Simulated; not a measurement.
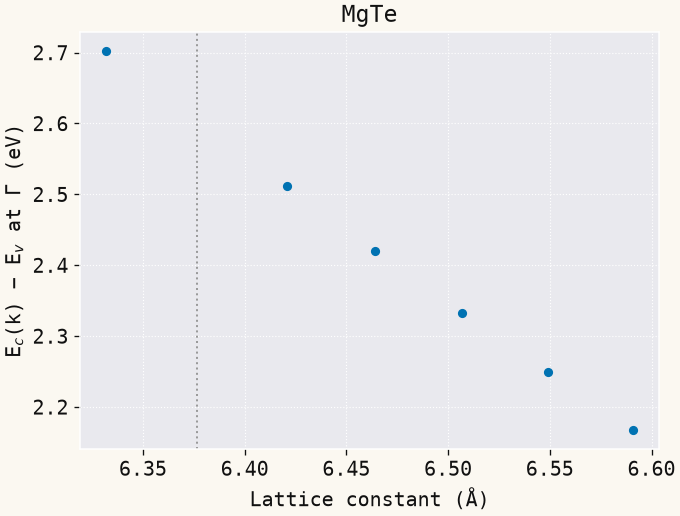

Lowest conduction level at Γ, counted from the valence-band top at Γ. One run is left out (dotted line).

System: zincblende MgTe, space group F-43m (No. 216), 2 atoms in the primitive cell. The cell is scaled uniformly. Method: PBE, built-in PAW, no spin polarisation, no spin-orbit coupling, 7×7×7 k mesh, 420 eV cutoff.

```csv
cell,Γ (eV),pressure (GPa)
a = 6.332 Å,2.70,3.3
a = 6.421 Å,2.51,1.5
a = 6.464 Å,2.42,0.7
a = 6.507 Å,2.33,0.0
a = 6.549 Å,2.25,−0.6
a = 6.591 Å,2.17,−1.2
```

**Estimate the values at a = 6.377 Å.**

A fit through the other points against the logarithm of the volume gives 2.61 eV at Γ (a straight line). The run itself gives 2.61 eV, within 0.01 eV of the estimate.

Spin-orbit coupling is left out, which matters for Te. LDA, GGA and most meta-GGA functionals understate gaps. The usual form of MgTe is wurtzite or NiAs-type.

Cost: 7 timed runs behind this (PBE single point; inputs of 2 atoms) needed 1.2 to 1.9 s of wall time each (median 1.4 s), on 2 threads of Arm Neoverse V1. The hosts were shared, so the times are rough. The program was a development build.
